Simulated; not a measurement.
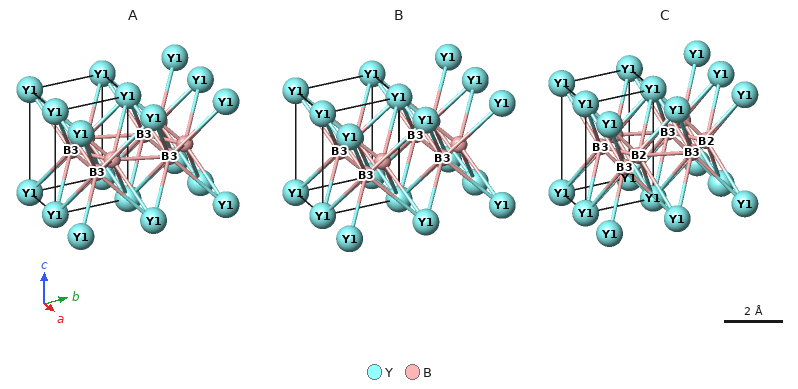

3 geometries from one relaxation of solid YB2 (a generated structure, set up in P6/mmm) (coarse preliminary run), in shuffled order. Style: ball-and-stick. Shown: the cell of the calculation, repeated 2 × 2 × 1 with one cell outlined, slightly off an axis.

Case: Ga → B on all its sites, cell and atoms relaxed.

The calculation used DFT PBE, scalar-relativistic, plane waves, PAW. Set-up: plane-wave cutoff 420 eV; k-point mesh 6 × 6 × 6; occupations gaussian; smearing width 0.1 eV; no spin polarisation; cell and atoms relaxed; force threshold 0.05 eV/Å; at most 60 steps.

Question: Order the frames from highest to lowest energy.

Answer: B, A, C. They are steps 0, 1, 5, at +368 meV per atom, +135 meV per atom relative to the last. The energy falls by 368 meV per atom in 4 accepted moves (5 points after the start). All forces vanish by symmetry, so only the cell relaxes. The pressure goes from −19.49 to 0.14 GPa. The SCF was repeated once at an unchanged geometry on a basis and grid sized afresh for the cell, which shifted the energy by 0.3 meV per atom at most. No atom moves by more than 0.005 Å relative to the cell. The drawn cell changes as follows: a = b 3.705 → 3.286 Å (−11.3 %), c 3.617 → 3.872 Å (+7.0 %); the volume changes by −15.8 %. Near-neighbour distances that change, for instance: Y1–Y1 3.705 → 3.286 Å, B2–B3 2.139 → 1.897 Å, Y1–B2 2.801 → 2.711 Å. Bond angles that change, for instance: Y1–B3–Y1 80.4° → 91.1°, Y1–B3–Y1 82.8° → 74.6°, Y1–B3–Y1 135.1° → 139.0°. The space group stays P6/mmm (No. 191).

Timing: the PBE cell relaxation behind this (3 atoms in its input) took 8.1 s (wall time) on one thread (processor not recorded). The command was `dft run input.yaml --threads 1 --pin off --max-ram 1331MiB --backend cpu --events-out ev --progress --plain --runs-dir out`. The program was a development build.
